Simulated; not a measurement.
Y

Input

```
crystal:
  lattice:
    - [1.8253862983, 1.0538872707, 8.7249510165]
    - [-1.8253862983, 1.0538872707, 8.7249510165]
    - [0.0, -2.1077745414, 8.7249510165]
  atoms:
    - { symbol: "Y", position: [0.0, 0.0, 0.0] }
    - { symbol: "Y", position: [0.22112445, 0.22112445, 0.22112445] }
    - { symbol: "Y", position: [0.77887555, 0.77887555, 0.77887555] }
basis:
  ecutwfc: 420
kpoints:
  mp_grid: { grid: [15, 15, 15] }
hamiltonian:
  xc: pbe
scf:
  occupations: { method: gaussian, width: 0.1 }
output:
  forces: true
  stress: true
  eigenvalues: true
  populations: true
  write_density: true
  write_potential: true
  elf: true
  volumetric_format: npy
```

Command:

```sh
dft run input.yaml --threads 1 --pin off --max-ram 2560MiB --backend cpu --events-out ev --progress --plain --runs-dir out
```

Below, planes, directions and counts refer to the conventional cell (a = 3.65 Å, b = 3.65 Å, c = 26.17 Å, α = 90.00°, β = 90.00°, γ = 120.00°).

Space group R-3m; a cell that goes back to a database of computed crystals (as listed there, or changed since), not necessarily the ambient phase; computed without spin polarisation.

Computed with an electronic-structure code, DFT PBE, scalar-relativistic, plane waves, PAW.

> What can the converged valence pseudo-density and electron localisation function tell about the bonding?

Y–Y (3.55 Å): the density is about 0.1 e/Å³ at the midpoint; the ELF is about 0.20 at the midpoint (no localised pair shows between them).
Y–Y (3.62 Å): the density is about 0.09 e/Å³ at the midpoint; the ELF is about 0.20 at the midpoint: no shared electron pair shows on this line.
The ELF has a maximum of about 0.70 in the space between the atoms, on no atom or two-centre bond.

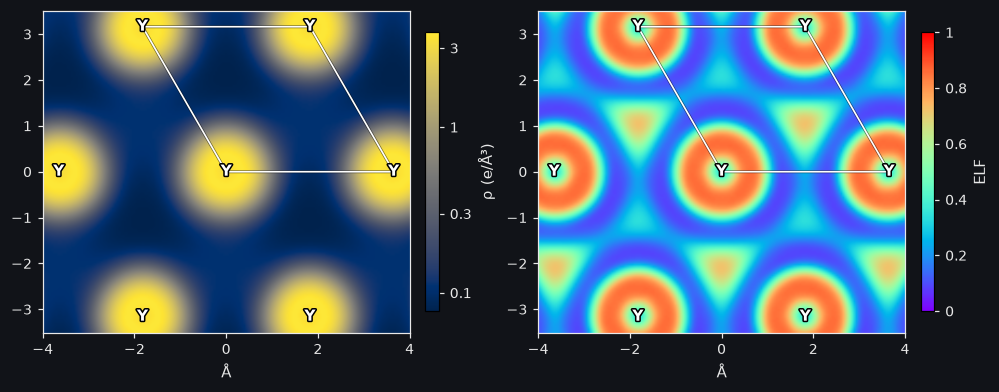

Computed valence pseudo-density and electron localisation function on the (001) plane of the conventional cell, in this order. 

The density is the valence pseudo-density of a PAW calculation; it isn't the true density close to the nuclei.

The PBE single point behind this (3 atoms in its input) took 42 s (wall time) on one thread of Intel Xeon Platinum 8259CL (Skylake/Cascade Lake). The host was shared, so the time is rough. The program was a development build.
